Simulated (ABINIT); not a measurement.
**Electronic-structure run of TiAl (part 4 of 4)**

Continued. System: TiAl (P-6m2, 2 atoms in the cell). Method: Kohn-Sham DFT of a periodic cell, AM05, JTH PAW PBE v2.0, no spin polarisation (ABINIT 10.8.3); cutoff 489.81 eV, 11×11×6 k-mesh, fermi-dirac of 0.05 eV. The structure derives from a Materials Project entry.

Geometry of the input (Å; fractional positions):
```
2.8673  0.0000  0.0000
-1.4336  2.4831  0.0000
0.0000  0.0000  4.6781
Ti 0.0000  0.0000  0.0000
Al 0.3333  0.6667  0.5000
```

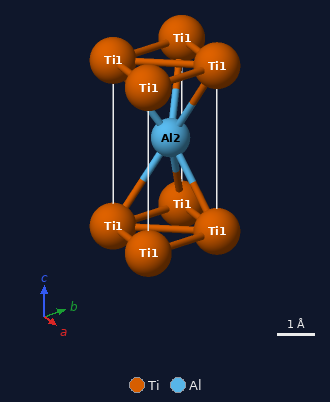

*The structure (ball-and-stick view of the cell of the calculation, seen slightly off an axis; atoms are numbered from 1 in the order of the input). An atom can appear more than once, as a periodic image.*

## Output, continued
```
--- !ResultsGS
iteration_state: {dtset: 2, }
comment   : Summary of ground state results
lattice_vectors:
- [  5.4183403,   0.0000000,   0.0000000, ]
- [ -2.7091702,   4.6924204,   0.0000000, ]
- [  0.0000000,   0.0000000,   8.8402957, ]
lattice_lengths: [   5.41834,    5.41834,    8.84030, ]
lattice_angles: [ 90.000,  90.000, 120.000, ] # degrees, (23, 13, 12)
lattice_volume:   2.2476567E+02
convergence: {deltae:  0.000E+00, res2:  0.000E+00, residm:  9.992E-12, diffor:  0.000E+00, }
etotal    :  -6.06669775E+01
entropy   :   0.00000000E+00
fermie    :   2.87906220E-01
cartesian_stress_tensor: null
pressure_GPa: null
xred      :
- [  0.0000E+00,   0.0000E+00,   0.0000E+00, Ti]
- [  3.3333E-01,   6.6667E-01,   5.0000E-01, Al]
cartesian_forces: null
force_length_stats: {min: null, max: null, mean: null, }
...

 Integrated electronic density in atomic spheres:
 ------------------------------------------------
 Atom  Sphere_radius  Integrated_density
    1        2.30803         10.16574421
    2        1.90363          0.75355729

================================================================================

 ----iterations are completed or convergence reached----

 Mean square residual over all n,k,spin=   41.126E-13; max=  99.917E-13
 reduced coordinates (array xred) for    2 atoms
       0.000000000000      0.000000000000      0.000000000000
       0.333333333333      0.666666666667      0.500000000000

 cartesian coordinates (angstrom) at end:
    1      0.00000000000000     0.00000000000000     0.00000000000000
    2      0.00000000005292     1.65541462072830     2.33904149842171
 length scales=  1.000000000000  1.000000000000  1.000000000000 bohr
              =  0.529177210544  0.529177210544  0.529177210544 angstroms
 Eigenvalues (hartree) for nkpt=  56  k points:
 kpt#   1, nband= 18, wtk=  1.00000, kpt=  0.0000  0.0000  0.0000 (reduced coord)
  -1.77544   -0.91173   -0.89614   -0.89614   -0.03874    0.20438    0.22135    0.33571
   0.33571    0.39024    0.39024    0.43277    0.76394    0.76394    0.78900    0.78900
   0.80707    0.91487
 kpt#   2, nband= 18, wtk=  1.00000, kpt=  0.0556  0.0000  0.0000 (reduced coord)
  -1.77533   -0.91162   -0.89681   -0.89629   -0.03591    0.20748    0.22170    0.33296
   0.33803    0.38944    0.39084    0.43343    0.71534    0.73528    0.77971    0.82202
   0.84210    0.91706
 kpt#   3, nband= 18, wtk=  1.00000, kpt=  0.1111  0.0000  0.0000 (reduced coord)
  -1.77502   -0.91132   -0.89873   -0.89672   -0.02748    0.21641    0.22270    0.32541
   0.34484    0.38718    0.39276    0.43527    0.64730    0.70120    0.76077    0.85984
   0.86916    0.87863
 kpt#   4, nband= 18, wtk=  1.00000, kpt=  0.1667  0.0000  0.0000 (reduced coord)
  -1.77454   -0.91085   -0.90165   -0.89739   -0.01358    0.22420    0.22977    0.31502
   0.35573    0.38377    0.39628    0.43782    0.58114    0.67079    0.74004    0.80298
   0.90472    0.92207
 kpt#   5, nband= 18, wtk=  1.00000, kpt=  0.2222  0.0000  0.0000 (reduced coord)
  -1.77396   -0.91028   -0.90520   -0.89820    0.00558    0.22600    0.24424    0.30461
   0.36994    0.37967    0.40170    0.43984    0.52242    0.64437    0.72037    0.74938
   0.89862    0.91422
 kpt#   6, nband= 18, wtk=  1.00000, kpt=  0.2778  0.0000  0.0000 (reduced coord)
  -1.77333   -0.90966   -0.90893   -0.89906    0.02972    0.22786    0.25324    0.29696
   0.37541    0.38638    0.40920    0.43687    0.48078    0.62193    0.70090    0.70295
   0.85621    0.90744
 kpt#   7, nband= 18, wtk=  1.00000, kpt=  0.3333  0.0000  0.0000 (reduced coord)
  -1.77274   -0.91239   -0.90909   -0.89986    0.05848    0.22955    0.25154    0.28741
   0.37150    0.40345    0.41855    0.42615    0.46866    0.60346    0.65889    0.68837
   0.80345    0.89620
 kpt#   8, nband= 18, wtk=  1.00000, kpt=  0.3889  0.0000  0.0000 (reduced coord)
  -1.77226   -0.91519   -0.90861   -0.90052    0.09127    0.23090    0.23969    0.26843
   0.36836    0.41897    0.42665    0.42870    0.47211    0.58919    0.62505    0.67657
   0.75425    0.88277
 kpt#   9, nband= 18, wtk=  1.00000, kpt=  0.4444  0.0000  0.0000 (reduced coord)
  -1.77195   -0.91701   -0.90830   -0.90094    0.12672    0.21190    0.23176    0.25558
   0.36635    0.43020    0.43465    0.43732    0.48045    0.57983    0.60211    0.66700
   0.71877    0.86763
 kpt#  10, nband= 18, wtk=  1.00000, kpt=  0.5000  0.0000  0.0000 (reduced coord)
  -1.77184   -0.91764   -0.90820   -0.90109    0.15301    0.18609    0.23205    0.25241
   0.36565    0.43436    0.43824    0.44086    0.48556    0.57650    0.59376    0.66213
   0.70621    0.86412
 kpt#  11, nband= 18, wtk=  1.00000, kpt=  0.4667  0.0667  0.0000 (reduced coord)
  -1.77180   -0.91734   -0.90816   -0.90169    0.15597    0.18808    0.23398    0.25442
   0.35699    0.42072    0.43910    0.45041    0.49704    0.54557    0.59434    0.67582
   0.73320    0.80833
 kpt#  12, nband= 18, wtk=  1.00000, kpt=  0.4333  0.1333  0.0000 (reduced coord)
  -1.77169   -0.91646   -0.90806   -0.90339    0.16468    0.19390    0.23967    0.25919
   0.33845    0.39975    0.43518    0.47173    0.48006    0.54053    0.59591    0.68123
   0.74934    0.79893
 kpt#  13, nband= 18, wtk=  1.00000, kpt=  0.4000  0.2000  0.0000 (reduced coord)
  -1.77156   -0.91507   -0.90793   -0.90585    0.17870    0.20301    0.24880    0.26186
   0.31791    0.37982    0.41872    0.45025    0.49709    0.57332    0.59770    0.68286
   0.69736    0.79417
 kpt#  14, nband= 18, wtk=  1.00000, kpt=  0.3667  0.2667  0.0000 (reduced coord)
  -1.77144   -0.91325   -0.90860   -0.90781    0.19725    0.21447    0.25213    0.26048
   0.29893    0.36439    0.39769    0.44219    0.52224    0.59656    0.61113    0.65828
   0.68041    0.74456
 kpt#  15, nband= 18, wtk=  1.00000, kpt=  0.3333  0.3333  0.0000 (reduced coord)
  -1.77138   -0.91119   -0.91106   -0.90776    0.21582    0.22665    0.22724    0.26909
   0.28788    0.35941    0.39134    0.44011    0.53652    0.59087    0.64387    0.64449
   0.66227    0.72422
 kpt#  16, nband= 18, wtk=  1.00000, kpt=  0.3030  0.3030  0.0000 (reduced coord)
  -1.77144   -0.91281   -0.90903   -0.90781    0.18612    0.23767    0.24331    0.26182
   0.29704    0.36168    0.39509    0.44207    0.52275    0.60141    0.60955    0.65230
   0.69249    0.73396
 kpt#  17, nband= 18, wtk=  1.00000, kpt=  0.2727  0.2727  0.0000 (reduced coord)
  -1.77162   -0.91363   -0.90798   -0.90690    0.14858    0.24782    0.25160    0.26446
   0.31248    0.36585    0.40595    0.44762    0.49679    0.56644    0.62189    0.67217
   0.73091    0.75705
 kpt#  18, nband= 18, wtk=  1.00000, kpt=  0.2424  0.2424  0.0000 (reduced coord)
  -1.77193   -0.91344   -0.90829   -0.90482    0.11224    0.24307    0.25732    0.27984
   0.32861    0.37181    0.42438    0.45537    0.47077    0.52759    0.64397    0.70142
   0.76935    0.79030
 kpt#  19, nband= 18, wtk=  1.00000, kpt=  0.2121  0.2121  0.0000 (reduced coord)
  -1.77237   -0.91220   -0.90872   -0.90287    0.07868    0.23657    0.26653    0.28392
   0.34391    0.38194    0.44478    0.44780    0.46666    0.50032    0.66835    0.73727
   0.80623    0.82997
 kpt#  20, nband= 18, wtk=  1.00000, kpt=  0.1818  0.1818  0.0000 (reduced coord)
  -1.77290   -0.91005   -0.90924   -0.90111    0.04867    0.23182    0.27045    0.28290
   0.35741    0.38840    0.42881    0.44908    0.48638    0.50569    0.69706    0.77739
   0.83526    0.86112
 kpt#  21, nband= 18, wtk=  1.00000, kpt=  0.1515  0.1515  0.0000 (reduced coord)
  -1.77350   -0.90982   -0.90723   -0.89960    0.02265    0.22840    0.25876    0.29226
   0.36854    0.38152    0.41410    0.44403    0.51746    0.54003    0.73137    0.81996
   0.84072    0.85846
 kpt#  22, nband= 18, wtk=  1.00000, kpt=  0.1212  0.1212  0.0000 (reduced coord)
  -1.77409   -0.91041   -0.90407   -0.89835    0.00093    0.22589    0.24291    0.30426
   0.36755    0.37709    0.40355    0.44045    0.56080    0.58272    0.77170    0.82682
   0.84805    0.86266
 kpt#  23, nband= 18, wtk=  1.00000, kpt=  0.0909  0.0909  0.0000 (reduced coord)
  -1.77463   -0.91094   -0.90101   -0.89738   -0.01625    0.22398    0.22762    0.31613
   0.35415    0.38323    0.39668    0.43750    0.61204    0.62950    0.81106    0.81773
   0.83650    0.90161
 kpt#  24, nband= 18, wtk=  1.00000, kpt=  0.0606  0.0606  0.0000 (reduced coord)
  -1.77506   -0.91136   -0.89844   -0.89669   -0.02868    0.21519    0.22256    0.32630
   0.34399    0.38726    0.39271    0.43502    0.66790    0.67885    0.79816    0.82501
   0.86812    0.89059
 kpt#  25, nband= 18, wtk=  1.00000, kpt=  0.0303  0.0303  0.0000 (reduced coord)
  -1.77534   -0.91164   -0.89674   -0.89627   -0.03621    0.20715    0.22166    0.33324
   0.33779    0.38951    0.39079    0.43336    0.72423    0.72891    0.78993    0.81008
   0.84309    0.92085
 kpt#  26, nband= 18, wtk=  1.00000, kpt=  0.0000  0.0000  0.0000 (reduced coord)
  -1.77544   -0.91173   -0.89614   -0.89614   -0.03874    0.20438    0.22135    0.33571
   0.33571    0.39024    0.39024    0.43277    0.76394    0.76394    0.78900    0.78900
   0.80707    0.91487
 kpt#  27, nband= 18, wtk=  1.00000, kpt=  0.0000  0.0000  0.1000 (reduced coord)
  -1.77544   -0.91175   -0.89614   -0.89614   -0.03643    0.18269    0.23819    0.33576
   0.33576    0.38997    0.38997    0.44052    0.76674    0.76674    0.78719    0.78719
   0.80424    0.87835
 kpt#  28, nband= 18, wtk=  1.00000, kpt=  0.0000  0.0000  0.2000 (reduced coord)
  -1.77544   -0.91179   -0.89614   -0.89614   -0.02982    0.15292    0.25484    0.33588
   0.33588    0.38928    0.38928    0.46210    0.77454    0.77454    0.78271    0.78271
   0.78599    0.85008
 kpt#  29, nband= 18, wtk=  1.00000, kpt=  0.0000  0.0000  0.3000 (reduced coord)
  -1.77543   -0.91184   -0.89614   -0.89614   -0.02010    0.12488    0.26546    0.33602
   0.33602    0.38844    0.38844    0.49260    0.74746    0.77762    0.77762    0.78533
   0.78533    0.84711
 kpt#  30, nband= 18, wtk=  1.00000, kpt=  0.0000  0.0000  0.4000 (reduced coord)
  -1.77543   -0.91188   -0.89614   -0.89614   -0.01014    0.10334    0.27115    0.33614
   0.33614    0.38777    0.38777    0.52328    0.70948    0.77380    0.77380    0.79534
   0.79534    0.85347
 kpt#  31, nband= 18, wtk=  1.00000, kpt=  0.0000  0.0000  0.5000 (reduced coord)
  -1.77543   -0.91190   -0.89614   -0.89614   -0.00550    0.09475    0.27293    0.33618
   0.33618    0.38751    0.38751    0.53797    0.69225    0.77240    0.77240    0.79957
   0.79957    0.85791
 kpt#  32, nband= 18, wtk=  1.00000, kpt=  0.0556  0.0000  0.5000 (reduced coord)
  -1.77533   -0.91179   -0.89681   -0.89629   -0.00311    0.09796    0.27476    0.33360
   0.33852    0.38271    0.38657    0.54402    0.69227    0.73026    0.74913    0.79863
   0.82798    0.85051
 kpt#  33, nband= 18, wtk=  1.00000, kpt=  0.1111  0.0000  0.5000 (reduced coord)
  -1.77502   -0.91148   -0.89873   -0.89672    0.00404    0.10743    0.27996    0.32662
   0.34538    0.37022    0.38388    0.55903    0.66679    0.69229    0.72085    0.77922
   0.82044    0.87165
 kpt#  34, nband= 18, wtk=  1.00000, kpt=  0.1667  0.0000  0.5000 (reduced coord)
  -1.77454   -0.91100   -0.90164   -0.89739    0.01589    0.12261    0.28720    0.31774
   0.35325    0.35634    0.37983    0.56857    0.61519    0.69186    0.69654    0.75583
   0.77063    0.86886
 kpt#  35, nband= 18, wtk=  1.00000, kpt=  0.2222  0.0000  0.5000 (reduced coord)
  -1.77396   -0.91041   -0.90519   -0.89820    0.03232    0.14255    0.29125    0.31344
   0.33352    0.37064    0.37497    0.53084    0.61651    0.67646    0.68683    0.71974
   0.73806    0.83530
 kpt#  36, nband= 18, wtk=  1.00000, kpt=  0.2778  0.0000  0.5000 (reduced coord)
  -1.77333   -0.90978   -0.90891   -0.89906    0.05313    0.16571    0.28651    0.31093
   0.32012    0.36992    0.38714    0.48290    0.62889    0.65075    0.66044    0.70210
   0.73451    0.80468
 kpt#  37, nband= 18, wtk=  1.00000, kpt=  0.3333  0.0000  0.5000 (reduced coord)
  -1.77274   -0.91238   -0.90919   -0.89986    0.07798    0.18933    0.28170    0.28440
   0.32941    0.36528    0.40417    0.44391    0.60353    0.63064    0.64825    0.70198
   0.75027    0.77796
 kpt#  38, nband= 18, wtk=  1.00000, kpt=  0.3889  0.0000  0.5000 (reduced coord)
  -1.77226   -0.91518   -0.90870   -0.90051    0.10622    0.20861    0.25362    0.28406
   0.33450    0.36158    0.41692    0.41949    0.56428    0.62577    0.63969    0.70399
   0.75658    0.77927
 kpt#  39, nband= 18, wtk=  1.00000, kpt=  0.4444  0.0000  0.5000 (reduced coord)
  -1.77195   -0.91699   -0.90839   -0.90094    0.13590    0.21891    0.22130    0.29633
   0.33133    0.35920    0.40171    0.43040    0.53846    0.62089    0.63462    0.70616
   0.74240    0.81214
 kpt#  40, nband= 18, wtk=  1.00000, kpt=  0.5000  0.0000  0.5000 (reduced coord)
  -1.77184   -0.91762   -0.90828   -0.90109    0.15489    0.20118    0.22158    0.30818
   0.32387    0.35838    0.39687    0.43439    0.52951    0.61901    0.63293    0.70711
   0.73737    0.83194
 kpt#  41, nband= 18, wtk=  1.00000, kpt=  0.4667  0.0667  0.5000 (reduced coord)
  -1.77180   -0.91732   -0.90824   -0.90169    0.15746    0.20310    0.22501    0.30627
   0.32472    0.35238    0.39794    0.43729    0.52883    0.56968    0.68581    0.70240
   0.72115    0.84053
 kpt#  42, nband= 18, wtk=  1.00000, kpt=  0.4333  0.1333  0.5000 (reduced coord)
  -1.77169   -0.91644   -0.90814   -0.90339    0.16510    0.20866    0.23465    0.30110
   0.32721    0.33516    0.40087    0.44572    0.52151    0.52697    0.65587    0.73039
   0.74393    0.86273
 kpt#  43, nband= 18, wtk=  1.00000, kpt=  0.4000  0.2000  0.5000 (reduced coord)
  -1.77156   -0.91505   -0.90800   -0.90585    0.17769    0.21703    0.24833    0.29444
   0.30903    0.33068    0.40484    0.45904    0.48409    0.52448    0.60295    0.75247
   0.79655    0.88298
 kpt#  44, nband= 18, wtk=  1.00000, kpt=  0.3667  0.2667  0.5000 (reduced coord)
  -1.77144   -0.91323   -0.90859   -0.90788    0.19496    0.22494    0.26131    0.27942
   0.28921    0.33365    0.40802    0.46064    0.47620    0.52140    0.55848    0.78136
   0.83973    0.85506
 kpt#  45, nband= 18, wtk=  1.00000, kpt=  0.3333  0.3333  0.5000 (reduced coord)
  -1.77138   -0.91117   -0.91105   -0.90783    0.21478    0.21850    0.26429    0.26624
   0.28836    0.33468    0.40863    0.45323    0.48986    0.51442    0.54029    0.80801
   0.82702    0.85982
 kpt#  46, nband= 18, wtk=  1.00000, kpt=  0.3030  0.3030  0.5000 (reduced coord)
  -1.77144   -0.91279   -0.90902   -0.90788    0.18846    0.23942    0.26373    0.27118
   0.28581    0.33424    0.41005    0.45761    0.47676    0.52888    0.54925    0.78332
   0.84106    0.85407
 kpt#  47, nband= 18, wtk=  1.00000, kpt=  0.2727  0.2727  0.5000 (reduced coord)
  -1.77162   -0.91361   -0.90806   -0.90690    0.15613    0.25532    0.26399    0.27900
   0.28304    0.33298    0.41745    0.45922    0.46818    0.55370    0.57180    0.75514
   0.80304    0.90161
 kpt#  48, nband= 18, wtk=  1.00000, kpt=  0.2424  0.2424  0.5000 (reduced coord)
  -1.77193   -0.91342   -0.90837   -0.90482    0.12462    0.23642    0.27685    0.28747
   0.29709    0.32958    0.43309    0.44237    0.48334    0.58288    0.60431    0.73311
   0.76313    0.90030
 kpt#  49, nband= 18, wtk=  1.00000, kpt=  0.2121  0.2121  0.5000 (reduced coord)
  -1.77236   -0.91219   -0.90881   -0.90287    0.09551    0.21133    0.28018    0.30284
   0.31821    0.32339    0.42451    0.45690    0.50343    0.61616    0.64367    0.71847
   0.72507    0.89188
 kpt#  50, nband= 18, wtk=  1.00000, kpt=  0.1818  0.1818  0.5000 (reduced coord)
  -1.77290   -0.91004   -0.90935   -0.90111    0.06949    0.18507    0.28703    0.31498
   0.31528    0.33986    0.40545    0.48786    0.52930    0.65173    0.68811    0.69003
   0.71149    0.87675
 kpt#  51, nband= 18, wtk=  1.00000, kpt=  0.1515  0.1515  0.5000 (reduced coord)
  -1.77349   -0.90994   -0.90721   -0.89959    0.04700    0.16017    0.29630    0.30539
   0.32843    0.35745    0.38646    0.52466    0.56063    0.65976    0.68169    0.71747
   0.73650    0.85938
 kpt#  52, nband= 18, wtk=  1.00000, kpt=  0.1212  0.1212  0.5000 (reduced coord)
  -1.77409   -0.91054   -0.90407   -0.89834    0.02831    0.13807    0.29550    0.30710
   0.34279    0.36918    0.37019    0.56216    0.59379    0.64228    0.69095    0.74883
   0.78770    0.84050
 kpt#  53, nband= 18, wtk=  1.00000, kpt=  0.0909  0.0909  0.5000 (reduced coord)
  -1.77463   -0.91108   -0.90100   -0.89737    0.01361    0.11978    0.28653    0.31791
   0.35496    0.35786    0.37868    0.57201    0.63195    0.66095    0.69217    0.78965
   0.82635    0.84071
 kpt#  54, nband= 18, wtk=  1.00000, kpt=  0.0606  0.0606  0.5000 (reduced coord)
  -1.77506   -0.91152   -0.89844   -0.89668    0.00302    0.10609    0.27928    0.32736
   0.34456    0.37221    0.38388    0.55727    0.68344    0.69230    0.70188    0.81538
   0.82750    0.84016
 kpt#  55, nband= 18, wtk=  1.00000, kpt=  0.0303  0.0303  0.5000 (reduced coord)
  -1.77534   -0.91180   -0.89673   -0.89627   -0.00337    0.09762    0.27457    0.33386
   0.33828    0.38323    0.38665    0.54340    0.69227    0.73718    0.74502    0.80689
   0.82002    0.85147
 kpt#  56, nband= 18, wtk=  1.00000, kpt=  0.0000  0.0000  0.5000 (reduced coord)
  -1.77543   -0.91190   -0.89614   -0.89614   -0.00550    0.09475    0.27293    0.33618
   0.33618    0.38751    0.38751    0.53797    0.69225    0.77240    0.77240    0.79957
   0.79957    0.85791

== END DATASET(S) ==============================================================
================================================================================

 -outvars: echo values of variables after computation  --------
            acell      1.0000000000E+00  1.0000000000E+00  1.0000000000E+00 Bohr
           etotal1    -6.0666977534E+01
            fcart1     0.0000000000E+00  0.0000000000E+00 -0.0000000000E+00
                       0.0000000000E+00  0.0000000000E+00 -0.0000000000E+00
            rprim      5.4183403473E+00  0.0000000000E+00  0.0000000000E+00
                      -2.7091701735E+00  4.6924203870E+00  0.0000000000E+00
                       0.0000000000E+00  0.0000000000E+00  8.8402956583E+00
           strten1     7.4974565635E-05  7.4974565948E-05  1.2644965173E-04
                       0.0000000000E+00  0.0000000000E+00 -2.0971877905E-13
           xangst      0.0000000000E+00  0.0000000000E+00  0.0000000000E+00
                       5.2917711545E-11  1.6554146207E+00  2.3390414984E+00
             xred      0.0000000000E+00  0.0000000000E+00  0.0000000000E+00
                       3.3333333333E-01  6.6666666667E-01  5.0000000000E-01
 Calculation completed.
```

## Summary

- outcome: converged
- space group (tolerance 0.01 Å): P-6m2 (187)
- electrons treated: 15
- free energy: −1650.8326 eV
- Fermi energy: 7.834 eV
- gap on the k-point mesh: none (metallic)
- pressure: −2.71 GPa
- largest force (length of the vector): under 0.001 eV/Å
- wall time: 39 s
- peak memory: 0.11 GiB

Hardware: one thread of Arm Neoverse V1. The host was shared with other jobs.
